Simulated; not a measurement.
**Run report: HfSn$_{15}$O$_{16}$ (charge −1), geometry relaxation (part 1 of 4)**

HfSn$_{15}$O$_{16}$ (defect cell, 32 atoms in the cell, total charge −1), computed with DFT PBE, scalar-relativistic, plane waves, PAW, spin-polarised.

The structure derives from a Materials Project entry. It belongs to a series of runs on one base structure; here: Hf on a Sn site (c), charge -1, atoms relaxed at the host's cell.

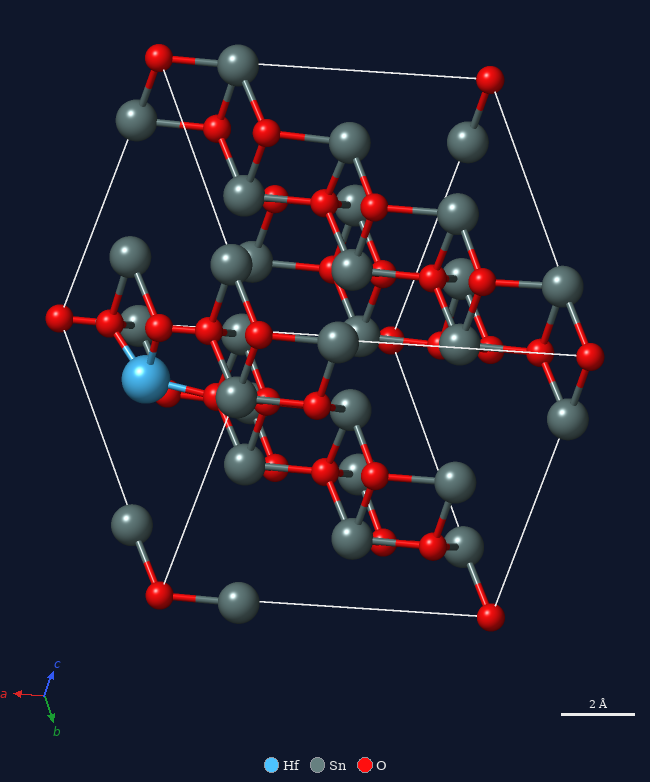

Figure 1. The starting structure (ball-and-stick view of the cell of the calculation, seen at an oblique angle). An atom can appear more than once, as a periodic image. Near neighbours in the periodic cell (some may lie outside the picture): Hf has 4 O at 2.04 to 2.06 Å; Sn has 4 O at 2.21 to 2.35 Å; O has 1 Hf at 2.04 to 2.06 Å and 3 Sn at 2.28 to 2.35 Å; O has 4 Sn at 2.21 to 2.34 Å.

### Input file
```yaml
crystal:
  lattice:
    - [-7.7365256645, 0.0, 5.0662402388]
    - [7.7365256645, 0.0, 5.0662402388]
    - [0.0, 7.7365256645, -5.0662402388]
  atoms:
    - { symbol: Hf, position: [0.9523543947, 0.4536902001, 0.2511781076], spin: 0.2 }
    - { symbol: Sn, position: [0.7407411123, 0.2412780022, 0.7480365654] }
    - { symbol: Sn, position: [0.2429168337, 0.241283771, 0.2503034745] }
    - { symbol: Sn, position: [0.7407351748, 0.7435143594, 0.2501439658] }
    - { symbol: Sn, position: [0.4906591948, 0.4912608855, 0.7501445736] }
    - { symbol: Sn, position: [0.9908194135, 0.9914621097, 0.7503836974] }
    - { symbol: Sn, position: [0.4913839755, 0.991966447, 0.2501748271] }
    - { symbol: Sn, position: [0.2428423972, 0.7435392685, 0.7524465746] }
    - { symbol: Sn, position: [0.2554503079, -0.0013503327, 0.4929546054] }
    - { symbol: Sn, position: [0.0126855321, 0.7559723309, 0.0075796912] }
    - { symbol: Sn, position: [0.4982721815, 0.7560213278, 0.49292431] }
    - { symbol: Sn, position: [0.0184358833, 0.2600937663, 0.5091133132] }
    - { symbol: Sn, position: [0.7595161398, 0.0012090566, -0.0087022936] }
    - { symbol: Sn, position: [0.2554444033, 0.5132316766, 0.0074532249] }
    - { symbol: Sn, position: [0.7595984689, 0.5192493489, 0.5092759909] }
    - { symbol: Sn, position: [0.5005756223, 0.2601465464, -0.0087492768] }
    - { symbol: O, position: [0.7514309238, 0.4994251159, 0.2493616936], spin: 0.2 }
    - { symbol: O, position: [0.5025203604, 0.2520369161, 0.7508039366] }
    - { symbol: O, position: [0.0023073175, 0.2573812365, 0.2522388864], spin: 0.2 }
    - { symbol: O, position: [0.5008839634, 0.7515807948, 0.2501889991] }
    - { symbol: O, position: [0.2507724122, 0.5023957912, 0.749497396] }
    - { symbol: O, position: [0.7513580246, 0.0028314024, 0.7507384894] }
    - { symbol: O, position: [0.2510295999, 0.0013626845, 0.2502143356] }
    - { symbol: O, position: [0.0018764285, 0.7516810276, 0.7499118898] }
    - { symbol: O, position: [0.7516630777, 0.7516485192, 0.4992606893] }
    - { symbol: O, position: [0.5021893174, 0.5023690585, 0.0010049726] }
    - { symbol: O, position: [0.0012000341, 0.5035740779, 0.4972425535], spin: 0.2 }
    - { symbol: O, position: [0.500900665, 0.0014181752, 0.5000396141] }
    - { symbol: O, position: [0.250996895, 0.7515218825, 0.0003859091] }
    - { symbol: O, position: [0.7537972025, 0.2563504531, 0.0036192307], spin: 0.2 }
    - { symbol: O, position: [0.250869196, 0.2518448757, 0.4993067515] }
    - { symbol: O, position: [0.0018497942, 0.0031490584, 0.0013829355] }
  host:
    lattice:
      - [3.8682628323, 0.0, 0.0]
      - [0.0, 3.8682628323, 0.0]
      - [0.0, 0.0, 5.0662402388]
    atoms:
      - { symbol: Sn, position: [0.0, 0.5, 0.2287756773] }
      - { symbol: Sn, position: [0.5, 0.0, 0.7712243227] }
      - { symbol: O, position: [0.5, 0.5, 0.0] }
      - { symbol: O, position: [0.0, 0.0, 0.0] }
total_charge: -1
basis:
  ecutwfc: 420
  xc_grid: 2
kpoints:
  mp_grid: { grid: [3, 3, 3], shift: [0.0, 0.0, 0.0] }
hamiltonian:
  xc: pbe
scf:
  occupations: { method: gaussian, width: 0.02 }
output:
  forces: true
  stress: false
  eigenvalues: true
  populations: true
  charged_corrections:
    defect_position: [0.98938784, 0.48938784, 0.25]
    epsilon: [[22.126, 0.0, 0.0], [0.0, 22.126, 0.0], [0.0, 0.0, 11.7743]]
  write_density: true
  write_potential: true
  elf: true
  volumetric_format: npy
magnetization:
  spin_polarized: true
relax:
  adjacent_minimum: "off"
  f_tol: 0.025
  max_steps: 45
```

Run on 4 threads of Arm Neoverse V2, 24 GiB of memory available, shared host.

Launched with:
```bash
dft run input.yaml --threads 4 --pin off --max-ram 10240MiB --backend cpu --events-out ev --progress --plain --runs-dir out
```

### Log
```
Engine: dft, aarch64-unknown-linux-gnu
Pseudopotentials: kind: paw
Pseudopotential: Hf, paw, valence charge 26, recommended cutoff 420 eV (normal), Hf.paw
Pseudopotential: Sn, paw, valence charge 14, recommended cutoff 420 eV (normal), Sn.paw
Pseudopotential: O, paw, valence charge 6, recommended cutoff 420 eV (normal), O.paw
Functional definition: PBE
  parameter kappa = 0.804
  parameter beta = 0.06672455060314922
  exchange = pbe_x(kappa = kappa, mu = beta*pi^2/3)
  correlation = pbe_c(beta = beta)
Crystal: 32 atoms, lattice volume = 606.468 Å³
Basis set: ecut = 420 eV, 11877 PW (Γ), exchange–correlation on 128×128×128 points (8 copies of the dense FFT grid, shifted against one another)
Bands: 201, of which v1, the nominal top of the filled ones, is band 167 counted from 1 (166 counted from 0)
Symmetry: 1 space group operations
Space group: P1 (ITA 1), of the structure as read, at distance tolerance 8.5e-5 Å
Magnetic group: BNS 1.1 (UNI 1), of the structure as read, at distance tolerance 8.5e-5 Å
k-points: 14 of 27 (time reversal used)
Non-local potential: Hf, projectors of the file, l = 0: 3, l = 1: 2, l = 2: 2, l = 3: 3
Non-local potential: Sn, projectors of the file, l = 0: 2, l = 1: 2, l = 2: 2, l = 3: 2
Non-local potential: O, projectors of the file, l = 0: 2, l = 1: 2, l = 2: 1
PAW form: soft (Blöchl's): semilocal exchange-correlation on the pseudo side does not see the compensation charge
PAW one-centre angular grid: Hf, 590 points (default); XC on 64 Gauss nodes
PAW one-centre angular grid: Sn, 590 points (default); XC on 64 Gauss nodes
PAW one-centre angular grid: O, 110 points (default); XC on 64 Gauss nodes
Initial density: superposition of atomic densities (chi_scale 0.1, normalization cell, long waves kept (reshape's long-wave potential 0.34 eV rms))
Starting moments: Σ|m| = 1 μB on 5 of 32 sites
Initial wavefunctions: pseudopotential atomic-orbital guess
Functional: x = pbe(κ = 0.804, μ = 0.2195149727645171), c = pbe(β = 0.06672455060314922)
SCF iter   1: F=—  HF=-115162.283857 eV  |F-HF|=—  |Δ(HF+E_count)|=         —  Δρ=3.58e-2 (↑3.58e-2 ↓3.39e-2)  dr2=6.93e1  dr2_m=8.24e-2  M=0.256 μB ∫|m|=0.368 μB  β_m=0.30  ethr=3.10e-3  ⟨swp⟩=6.0  Hψ=21608  notcnv=0  defer=51
Mixer restart at iter 1: flushing history
preconditioner: auto → Resta (q_TF=auto, 2.469 Å⁻¹)  ε∞=3.4  [insulator: Δε(μ)=0.032 eV  Ē_g=17.710 eV  σ=0.020 eV  W_gap=0.60  n_scr=158 (ndim 8)  ℏωp=27.2 eV  f_vac=0.000  D(μ)=10.84/eV (n_scr^D=54)  ε∞_Penn≈3.4]
spin=Collinear: Resta preconditioning applied to the charge; magnetization (m = ρ↑ − ρ↓) channel mixes plain (no charge-response kernel on spin).
SCF iter   2: F=—  HF=-115153.561599 eV  |F-HF|=—  |Δ(HF+E_count)|=    8.72e0  Δρ=1.59e-2 (↑1.59e-2 ↓1.57e-2)  dr2=1.19e1  dr2_m=5.51e-2  M=0.224 μB ∫|m|=0.295 μB  β_m=0.38  ethr=3.10e-3  ⟨swp⟩=3.0  Hψ=11555  notcnv=0  defer=762
preconditioner: auto → Kerker (q_TF=auto, 2.469 Å⁻¹)  [metal: Δε(μ)=0.019 eV  Ē_g=17.608 eV  σ=0.020 eV  W_gap=0.43  n_scr=158 (ndim 8)  ℏωp=27.2 eV  f_vac=0.001  D(μ)=11.12/eV (n_scr^D=62)]
spin=Collinear: Kerker preconditioning applied to the charge; magnetization (m = ρ↑ − ρ↓) channel mixes plain (no charge-response kernel on spin).
SCF iter   3: F=—  HF=-115153.735314 eV  |F-HF|=—  |Δ(HF+E_count)|=   1.74e-1  Δρ=9.51e-3 (↑8.13e-3 ↓9.51e-3)  dr2=2.67e0  dr2_m=2.03e-2  M=0.088 μB ∫|m|=0.163 μB  β_m=0.51  ethr=3.10e-3  ⟨swp⟩=2.5  Hψ=8702  notcnv=0  defer=790
SCF iter   4: F=—  HF=-115155.944973 eV  |F-HF|=—  |Δ(HF+E_count)|=    2.21e0  Δρ=4.65e-3 (↑4.31e-3 ↓4.65e-3)  dr2=8.29e-1  dr2_m=2.61e-3  M=0.023 μB ∫|m|=0.067 μB  β_m=0.67  ethr=8.03e-4  ⟨swp⟩=3.3  Hψ=11460  notcnv=0  defer=772
SCF iter   5: F=—  HF=-115156.154009 eV  |F-HF|=—  |Δ(HF+E_count)|=   2.09e-1  Δρ=1.94e-3 (↑1.94e-3 ↓1.87e-3)  dr2=1.43e-1  dr2_m=4.25e-5  M=0.003 μB ∫|m|=0.016 μB  β_m=0.81  ethr=2.49e-4  ⟨swp⟩=2.4  Hψ=10494  notcnv=0  defer=772
preconditioner: auto → Resta (q_TF=auto, 2.469 Å⁻¹)  ε∞=3.4  [insulator: Δε(μ)=0.041 eV  Ē_g=17.578 eV  σ=0.020 eV  W_gap=0.80  n_scr=158 (ndim 8)  ℏωp=27.2 eV  f_vac=0.012  D(μ)=5.86/eV (n_scr^D=18)  ε∞_Penn≈3.4]
spin=Collinear: Resta preconditioning applied to the charge; magnetization (m = ρ↑ − ρ↓) channel mixes plain (no charge-response kernel on spin).
SCF iter   6: F=—  HF=-115156.178640 eV  |F-HF|=—  |Δ(HF+E_count)|=         —  Δρ=1.42e-3 (↑1.42e-3 ↓1.42e-3)  dr2=5.48e-2  dr2_m=1.53e-5  M=-0.001 μB ∫|m|=0.004 μB  β_m=0.81  ethr=4.28e-5  ⟨swp⟩=2.8  Hψ=10858  notcnv=0  defer=772
Mixer restart at iter 6: flushing history
SCF iter   7: F=—  HF=-115156.198104 eV  |F-HF|=—  |Δ(HF+E_count)|=   1.95e-2  Δρ=1.97e-3 (↑1.97e-3 ↓1.97e-3)  dr2=8.71e-2  dr2_m=1.34e-6  M=-0.001 μB ∫|m|=0.002 μB  β_m=0.61  ethr=1.65e-5  ⟨swp⟩=3.1  Hψ=12936  notcnv=0  defer=772
SCF iter   8: F=—  HF=-115156.170200 eV  |F-HF|=—  |Δ(HF+E_count)|=   2.79e-2  Δρ=2.57e-4 (↑2.56e-4 ↓2.57e-4)  dr2=2.33e-3  dr2_m=1.36e-6  M=-0.001 μB ∫|m|=0.002 μB  β_m=0.80  ethr=1.65e-5  ⟨swp⟩=2.1  Hψ=10610  notcnv=0  defer=774
SCF iter   9: F=—  HF=-115156.172167 eV  |F-HF|=—  |Δ(HF+E_count)|=   1.97e-3  Δρ=2.13e-4 (↑2.13e-4 ↓2.13e-4)  dr2=1.19e-3  dr2_m=1.94e-8  M=-0.000 μB ∫|m|=0.001 μB  β_m=0.68  ethr=6.99e-7  ⟨swp⟩=2.0  Hψ=10278  notcnv=0  defer=774
SCF iter  10: F=—  HF=-115156.172120 eV  |F-HF|=—  |Δ(HF+E_count)|=   4.79e-5  Δρ=7.24e-5 (↑7.24e-5 ↓7.23e-5)  dr2=1.49e-4  dr2_m=8.25e-9  M=-0.000 μB ∫|m|=0.000 μB  β_m=0.69  ethr=3.57e-7  ⟨swp⟩=3.2  Hψ=10276  notcnv=0  defer=774
SCF iter  11: F=—  HF=-115156.172181 eV  |F-HF|=—  |Δ(HF+E_count)|=   6.13e-5  Δρ=1.72e-5 (↑1.72e-5 ↓1.72e-5)  dr2=1.15e-5  dr2_m=1.08e-9  M=-0.000 μB ∫|m|=0.000 μB  β_m=0.75  ethr=4.49e-8  ⟨swp⟩=2.0  Hψ=10292  notcnv=0  defer=774
SCF iter  12: F=-115156.172192 eV  HF=-115156.172195 eV  |F-HF|=2.95e-6  |Δ(HF+E_count)|=   1.38e-5  Δρ=1.24e-5 (↑1.24e-5 ↓1.24e-5)  dr2=4.01e-6  dr2_m=1.03e-10  M=-0.000 μB ∫|m|=0.000 μB  ethr=3.44e-9  ⟨swp⟩=16.6  Hψ=53218  notcnv=0
WARN: the starting moments were not kept: the SCF closed with an absolute magnetisation of 5.8e-5 μB, where they sum to 1 μB in size (5 sites). That is at most 0.1 of that sum. Measured as dr2_m measures the in/out step, that magnetisation stands 4.7e-11 eV from none, at or under the dr2_threshold of 1.6e-5 eV: it is no larger than a step whose dr2_m would equal this threshold. The system may hold no moment; this SCF shows only that its start led to no more than that. To try another start: raise the starting moments (crystal.atoms[].spin, magnetization.per_species, magnetization.initial_magnetization, or on a non-collinear deck that types none of these the spinor_matrix: blocks that start its atoms; where the total moment is fixed, keep their sum and leave initial_magnetization as it is; typed ones take the place of any that the run laid by itself, positive ones on a crystal's lanthanoids without a Hubbard term where scf.initial_density.shell_occupations: [] is typed) or, if the notice of its spin-set hold's release reads "site moments contracting" or "site moments show no strong build", lengthen the hold (scf.mixing.spin_hold: { on: { confirm: 4 } }). Each may lead to a state that holds a moment. A second SCF, from the converged charge density, with the starting moments and any scf.initial_density.shell_occupations laid on it anew, would have followed, and was not run: the deck does not ask for one (magnetization.retry_lost_moments is false, the default). To let it run, set magnetization.retry_lost_moments: true and run the deck again, where that key's refused combinations let it; where memory then withholds it, that run's warning says so.
SCF 1 converged in 12 iterations: F = -115156.172192 eV  dr2 = 4.01e-6
  greatest PAW one-centre occupation: 0.999 electrons in one spin orbital (limit 2), on the Hf atom at site 0 (counted from 0), in its partial waves of l = 0
relax step   1: F+E_penalty+E_count = -115156.17219173 eV  Δ(F+E_penalty+E_count) = +0.000e0 eV  max|allowed force component| = 3.474e-1 eV/Å  Δτ_max = 0.0000 Å  (12 SCF iters, dr2 threshold 1.56e-5 eV, accepted)
Initial density: handed on by an earlier stage of this run
Starting moments: Σ|m| = 1 μB on 5 of 32 sites; this step starts from the density that it was given
Initial wavefunctions: those handed on with the density
iter 1 solved again at ethr=1.18e-5 eV; its pass at ethr=3.10e-3 eV (dr2=3.94e-2 eV) is discarded
SCF iter   1: F=—  HF=-115156.201190 eV  |F-HF|=—  |Δ(HF+E_count)|=         —  Δρ=1.56e-3 (↑1.56e-3 ↓1.53e-3)  dr2=3.85e-2  dr2_m=1.70e-4  M=0.000 μB ∫|m|=0.005 μB  β_m=0.65  ethr=1.18e-5  ⟨swp⟩=2.0  Hψ=16828  notcnv=0  defer=764
preconditioner: auto → Kerker (q_TF=auto, 2.437 Å⁻¹)  [metal: Δε(μ)=0.010 eV  Ē_g=17.443 eV  σ=0.020 eV  W_gap=0.28  n_scr=142 (ndim 8)  ℏωp=27.2 eV  f_vac=0.027  D(μ)=15.23/eV (n_scr^D=86)]
spin=Collinear: Kerker preconditioning applied to the charge; magnetization (m = ρ↑ − ρ↓) channel mixes plain (no charge-response kernel on spin).
SCF iter   2: F=—  HF=-115156.194759 eV  |F-HF|=—  |Δ(HF+E_count)|=   6.43e-3  Δρ=6.72e-4 (↑6.72e-4 ↓6.63e-4)  dr2=1.32e-2  dr2_m=3.20e-5  M=0.000 μB ∫|m|=0.002 μB  β_m=0.62  ethr=1.16e-5  ⟨swp⟩=2.6  Hψ=9262  notcnv=0  defer=764
SCF iter   3: F=—  HF=-115156.193463 eV  |F-HF|=—  |Δ(HF+E_count)|=   1.30e-3  Δρ=3.61e-4 (↑3.61e-4 ↓3.59e-4)  dr2=4.62e-3  dr2_m=4.34e-6  M=0.000 μB ∫|m|=0.001 μB  β_m=0.75  ethr=3.96e-6  ⟨swp⟩=2.0  Hψ=6683  notcnv=0  defer=764
SCF iter   4: F=—  HF=-115156.192724 eV  |F-HF|=—  |Δ(HF+E_count)|=   7.38e-4  Δρ=1.28e-4 (↑1.28e-4 ↓1.27e-4)  dr2=1.05e-3  dr2_m=3.38e-7  M=0.000 μB ∫|m|=0.000 μB  β_m=0.83  ethr=1.39e-6  ⟨swp⟩=2.0  Hψ=7364  notcnv=0  defer=764
SCF iter   5: F=—  HF=-115156.192658 eV  |F-HF|=—  |Δ(HF+E_count)|=   6.61e-5  Δρ=5.50e-5 (↑5.50e-5 ↓5.48e-5)  dr2=1.52e-4  dr2_m=9.45e-8  M=0.000 μB ∫|m|=0.000 μB  β_m=0.84  ethr=3.16e-7  ⟨swp⟩=2.0  Hψ=7632  notcnv=0  defer=764
SCF iter   6: F=—  HF=-115156.192687 eV  |F-HF|=—  |Δ(HF+E_count)|=   2.85e-5  Δρ=3.98e-5 (↑3.98e-5 ↓3.98e-5)  dr2=5.51e-5  dr2_m=2.04e-9  M=0.000 μB ∫|m|=0.000 μB  β_m=0.72  ethr=4.56e-8  ⟨swp⟩=2.0  Hψ=10296  notcnv=0  defer=764
SCF iter   7: F=—  HF=-115156.192684 eV  |F-HF|=—  |Δ(HF+E_count)|=   3.06e-6  Δρ=1.60e-5 (↑1.60e-5 ↓1.60e-5)  dr2=1.18e-5  dr2_m=2.12e-9  M=0.000 μB ∫|m|=0.000 μB  β_m=0.86  ethr=1.66e-8  ⟨swp⟩=2.1  Hψ=10294  notcnv=0  defer=764
SCF iter   8: F=-115156.192687 eV  HF=-115156.192690 eV  |F-HF|=2.99e-6  |Δ(HF+E_count)|=   5.78e-6  Δρ=8.05e-6 (↑8.05e-6 ↓8.04e-6)  dr2=4.44e-6  dr2_m=1.36e-10  M=0.000 μB ∫|m|=0.000 μB  ethr=2.27e-9  ⟨swp⟩=13.9  Hψ=45495  notcnv=0
the starting moments were not kept: the SCF closed with an absolute magnetisation of 1.0e-4 μB, where they sum to 1 μB in size (5 sites). That is at most 0.1 of that sum. Measured as dr2_m measures the in/out step, that magnetisation stands 7.7e-11 eV from none, at or under the dr2_threshold of 7.5e-6 eV: it is no larger than a step whose dr2_m would equal this threshold.
SCF 2 converged in 8 iterations: F = -115156.192687 eV  dr2 = 4.44e-6
[... from here on the iterations of each SCF are left out, up to the last one ...]
```
